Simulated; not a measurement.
# Energy of MgO along an even scaling of the cell

System: MgO (4 atoms in the cell).
Method: DFT PBEsol, scalar-relativistic, plane waves, PAW, PAW set soft_1, no spin polarisation.

The 7 runs differ only in the geometry, by an even scaling of the cell at fixed fractional positions. The structure derives from a Materials Project entry.

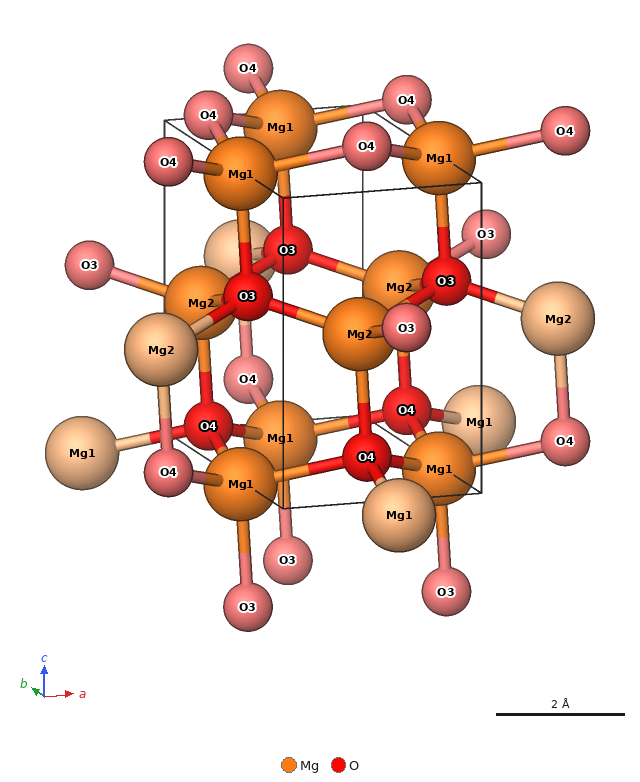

Figure 1. The structure of run 4 (ball-and-stick view of the cell 2 times as large as that of the calculation, set on its symmetry axes, seen slightly off an axis; neighbours outside the cell are drawn fainter; atoms are numbered from 1 in the order of the input).

### Input of run 4
```yaml
crystal:
  lattice:
    - [3.3034677759, 0.0, 0.0]
    - [-1.651733888, 2.8608870145, 0.0]
    - [0.0, 0.0, 5.0193881071]
  atoms:
    - { symbol: Mg, position: [0.3482780746, 0.6666666667, 0.0036583441] }
    - { symbol: Mg, position: [0.681611408, 0.3333333333, 0.5036583441] }
    - { symbol: O, position: [0.3106299183, 0.6666666667, 0.4009416559] }
    - { symbol: O, position: [0.6439632516, 0.3333333333, 0.9009416559] }
basis:
  ecutwfc: 520.0
kpoints:
  mp_grid: { grid: [9, 9, 6] }
hamiltonian:
  xc: pbesol
  pseudopotentials: { kind: paw, paw: { folder: soft_1 } }
scf:
  occupations: { method: gaussian, width: 0.05 }
output:
  forces: true
  stress: true
  eigenvalues: true
```

Command:
```bash
dft run input.yaml --threads 1 --pin off --max-ram 2048MiB --backend cpu --events-out ev --progress --plain --runs-dir out
```

Run 5 differs from it as follows:
```diff
-    - [3.3034677759, 0.0, 0.0]
-    - [-1.651733888, 2.8608870145, 0.0]
-    - [0.0, 0.0, 5.0193881071]
+    - [3.3308865584, 0.0, 0.0]
+    - [-1.6654432792, 2.8846323767, 0.0]
+    - [0.0, 0.0, 5.0610490284]
```

### Results, with one run withheld

| run | volume per atom (Å³) | free energy per atom, from the lowest run given (meV) | pressure (GPa) | gap on the mesh (eV) |
| --- | --- | --- | --- | --- |
| 1 | 10.992 | 35.02 | 12.28 | 3.75 |
| 2 | 11.275 | 16.95 | 8.25 | 3.61 |
| 3 | 11.567 | 5.34 | 4.59 | 3.47 |
| 4 | 11.859 | 0.00 | 1.33 | 3.33 |
| 5 | 12.157 | ? | ? | ? |
| 6 | 12.464 | 5.94 | −4.25 | 3.07 |
| 7 | 12.771 | 16.40 | −6.59 | 2.95 |

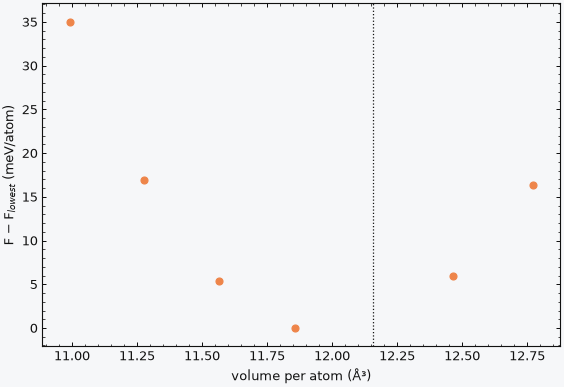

Figure 2. Free energy per atom of the runs given; the dotted line marks run 5.

Estimate the energy of run 5 from the others.

A cubic polynomial in V^(−2/3) (the Birch–Murnaghan form), fitted to the 6 runs given, misses them by at most 0.01 meV per atom. With x = V^(−2/3) − 0.19300 Å⁻², it reads F = 0.67722 + 1158.8 x + 2.7413e+05 x² − 13729 x³ (meV per atom). At run 5 it gives 0.29 meV per atom, and the run itself gives 0.30. The slope of the fit gives a pressure −dF/dV of −1.59 GPa there, and the run prints −1.60 GPa. The fit has its minimum at 11.990 Å³ per atom, where V d²F/dV² gives 119 GPa. Cell shape and fractional positions are held, so this is the stiffness under even scaling; the relaxed bulk modulus wasn't computed. The gap on the mesh goes, without turning, from 3.75 eV in run 1 to 2.95 eV in run 7; run 5 has 3.20 eV. These are gaps of this functional on this mesh, which can miss the band edges; they aren't the measured gap.

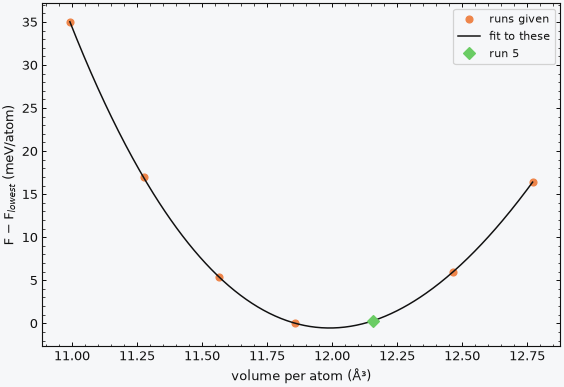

Figure 3. The fit and the withheld run.

### Output, shortened to warnings, some set-up lines, iterations and results (run 5)
```
Warning: [file] the record states the generating functional pbe (its physics header spells it `PBE`), which answers neither for hamiltonian.xc's functional nor for the pbesol family's — results may be inconsistent (PPs are generated against a specific XC)
Warning: [file] the record states the generating functional pbe (its physics header spells it `PBE`), which answers neither for hamiltonian.xc's functional nor for the pbesol family's — results may be inconsistent (PPs are generated against a specific XC)
Basis set: ecut = 520 eV, 1303 PW (Γ), exchange–correlation on 50×50×80 points (8 copies of the dense FFT grid, shifted against one another)
Symmetry: 2 space group operations
k-points: 140 of 486 (time reversal used)
Initial density: superposition of atomic densities (chi_scale 0.1, normalization cell, long waves kept (reshape's long-wave potential 0.00 eV rms))
[...]
SCF iter   1: F=—  HF=-4951.450609 eV  |F-HF|=—  |Δ(HF+E_count)|=         —  Δρ=6.69e-2  dr2=1.66e0  ethr=3.10e-3  ⟨swp⟩=6.0  Hψ=13542  notcnv=0
SCF iter   2: F=—  HF=-4951.174695 eV  |F-HF|=—  |Δ(HF+E_count)|=   2.76e-1  Δρ=3.52e-2  dr2=5.24e-1  ethr=3.10e-3  ⟨swp⟩=3.0  Hψ=5863  notcnv=0
SCF iter   3: F=—  HF=-4951.136364 eV  |F-HF|=—  |Δ(HF+E_count)|=   3.83e-2  Δρ=6.69e-3  dr2=3.20e-2  ethr=1.64e-3  ⟨swp⟩=3.0  Hψ=5266  notcnv=0
SCF iter   4: F=—  HF=-4951.137263 eV  |F-HF|=—  |Δ(HF+E_count)|=   9.00e-4  Δρ=4.36e-3  dr2=6.27e-3  ethr=9.99e-5  ⟨swp⟩=2.0  Hψ=4446  notcnv=0
SCF iter   5: F=—  HF=-4951.136387 eV  |F-HF|=—  |Δ(HF+E_count)|=   8.76e-4  Δρ=9.87e-4  dr2=3.45e-4  ethr=1.96e-5  ⟨swp⟩=2.0  Hψ=4283  notcnv=0
SCF iter   6: F=—  HF=-4951.136878 eV  |F-HF|=—  |Δ(HF+E_count)|=   4.91e-4  Δρ=1.29e-4  dr2=6.41e-6  ethr=1.08e-6  ⟨swp⟩=2.7  Hψ=4803  notcnv=0
SCF iter   7: F=—  HF=-4951.136909 eV  |F-HF|=—  |Δ(HF+E_count)|=   3.07e-5  Δρ=4.24e-5  dr2=3.72e-7  ethr=2.00e-8  ⟨swp⟩=2.0  Hψ=5004  notcnv=0
SCF iter   8: F=-4951.136908 eV  HF=-4951.136908 eV  |F-HF|=3.24e-9  |Δ(HF+E_count)|=   1.74e-7  Δρ=4.67e-6  dr2=8.76e-9  ethr=3.13e-10  ⟨swp⟩=6.1  Hψ=13261  notcnv=0
SCF 1 converged in 8 iterations: F = -4951.136908 eV  dr2 = 8.76e-9
SCF converged after 8 iterations
Free energy (F): -4951.136908 eV
Harris-Foulkes:  -4951.136908 eV  (|F-HF|=3.24e-9)
Internal energy: -4951.136908 eV  (E = F + TS)
E sigma→0 (E₀):  -4951.136908 eV
Fermi energy:    6.190039 eV
--- Per-component energies (eV) ---
  E_band       = -679.826533
  E_kinetic    = 481.178137
  E_local      = -3947.549393  (includes V_loc(G=0)·N_el)
  E_nonlocal   = 495.918510
  E_hartree    = 1356.049680
  E_xc         = -196.678869
  E_vxc        = -253.192443  (∫ρ·V_xc dr)
  E_paw        = -892.244429  (= ΣΔE_a)
  E_vpaw       = -168.279444  (= ΣTr[D̂ρ^β])
  E_aug_tail   = 0.000381  (compensation charges beyond the density's cutoff)
  E_ewald      = -2247.999225
  E_core_change = 0.188300  (= ΣΔE_core)
  E_smearing   = -0.000000  (= −TS)
  E_closure    = 0.000000  (closes the sum)
  Σ components = -4951.136908   (vs F -4951.136908, Δ=0.00e0)
--- Forces (eV/Å), atoms counted from 1 ---
  atom   1  Mg    -1.14780450     0.24981069     0.16225247
  atom   2  Mg    -1.14780450    -0.24981069     0.16225247
  atom   3  O      1.14780111     0.24863382    -0.16229076
  atom   4  O      1.14780111    -0.24863382    -0.16229076
  max |Σ_I F_I| component: 7.66e-5 eV/Å
--- Stress (GPa, compression-positive) ---
       -0.520871       0.000000      -2.804673
        0.000000      -1.839767       0.000000
       -2.804663       0.000000      -2.424792
  P = ⅓ Tr σ = -1.5951 GPa (-15.951 kbar)
```

Warnings of the run: the PAW datasets were made with another functional.

Cost: 7 timed runs behind this (PBEsol single point; inputs of 4 atoms) needed 13 to 17 s of wall time each (median 15 s), on one thread of Intel Xeon Platinum 8259CL (Skylake/Cascade Lake). The hosts were shared, and the program was a development build.
